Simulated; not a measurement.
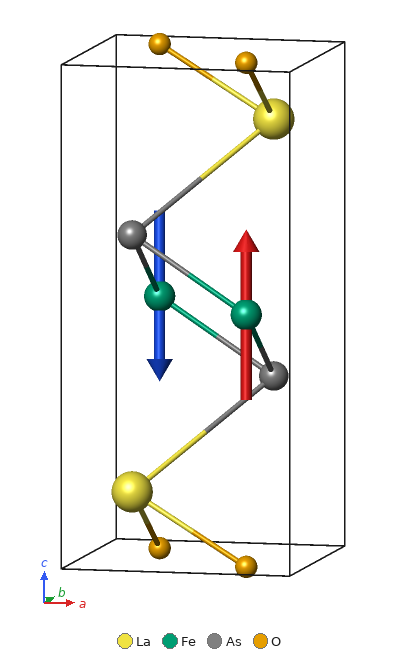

Structure drawing (ball-and-stick), viewed slightly off an axis. The frame is the simulation cell; atoms at its boundary are shown with their periodic copies. Arrows are the site magnetic moments above 0.25 μB (those induced on non-metal atoms are left out); longer means larger, and red and blue are up and down (without spin-orbit coupling the axis itself is arbitrary).

This is the lowest state found for LaFeAsO. The calculation: unnamed code, DFT, PAW plane waves, r2SCAN, with plane-wave cutoff 500 eV, Brillouin-zone sampling on a 6×6×3 mesh, Gaussian smearing of 0.28 eV, collinear spins.

What do the arrows say about the order?

Answer. Antiferromagnetic (within this cell). Site moments: 1 Fe +2.7 μB and 1 Fe −2.7 μB. The net spin moment of the whole cell is 0.0 μB.

The picture shows a structure as deposited in the Crystallography Open Database, scaled to 99.1 % of the listed volume; the geometry isn't optimised. The program was used for an electronic-structure calculation on it.

Timing: the run behind this (8 atoms in its input) needed 5.1 min of wall time on one thread (processor not recorded). The program was a development build.
